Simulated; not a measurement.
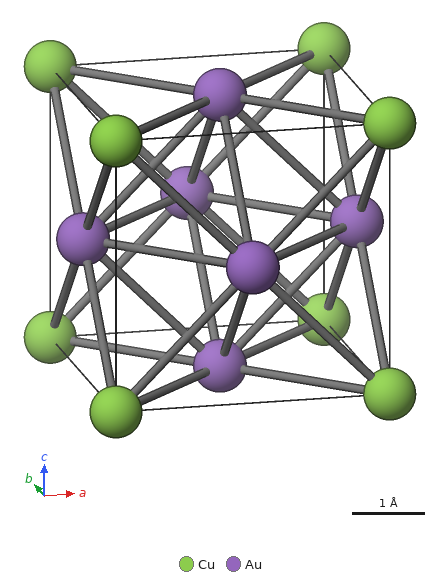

Phonons of a crystal of CuAu3, space group Pm-3m (No. 221), at the zone centre. Style: ball-and-stick. Shown: the cell of the calculation, slightly off an axis.

All numbers below come from DFT LDA, scalar-relativistic, plane waves, PAW.

Input
```yaml
crystal:
  lattice:
    - [3.9379714473, 0.0, 0.0]
    - [0.0, 3.9379714473, 0.0]
    - [0.0, 0.0, 3.9379714473]
  atoms:
    - { symbol: Cu, position: [0.0, 0.0, 0.0] }
    - { symbol: Au, position: [0.0, 0.5, 0.5] }
    - { symbol: Au, position: [0.5, 0.0, 0.5] }
    - { symbol: Au, position: [0.5, 0.5, 0.0] }
basis:
  ecutwfc: 420
kpoints:
  mp_grid: { grid: [10, 10, 10] }
hamiltonian:
  xc: lda
scf:
  occupations: { method: fermi_dirac, width: 0.15 }
output:
  eigenvalues: true
phonons:
  method: dfpt
  eigenvectors: true
```

Command:
```bash
dft run input.yaml --threads 1 --pin off --max-ram 3072MiB --backend cpu --events-out ev --progress --plain --runs-dir out
```

The frequencies depend somewhat on the k-mesh and the smearing.

Question: Give the spectrum at this point.

Answer: The calculation's cell holds 4 atoms, so there are 9 optical modes, in 3 levels. The optical modes span T₂u + 2T₁u. No level is unstable.

```csv
level,symmetry,frequency (cm⁻¹),activity
1,T₂u,89,silent
2,T₁u,116,infrared-active
3,T₁u,174,infrared-active
```

The crystal is a metal, so free carriers screen the infrared response.

The modes drawn as arrows (one member of each degenerate set):

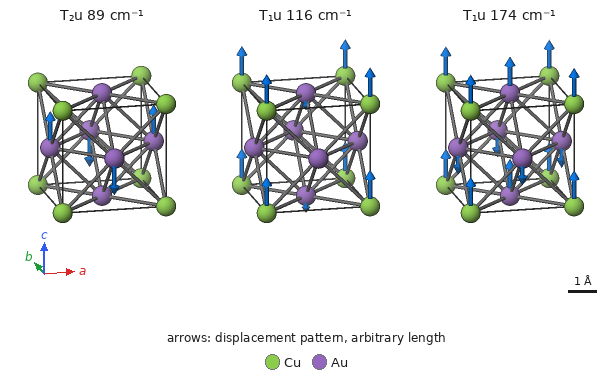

A run of the LDA phonon calculation behind this took 4.4 min (wall time) on one thread of Arm Neoverse V2, with a peak memory of 1.8 GiB. The host was shared, so the time is rough. The program was a development build.
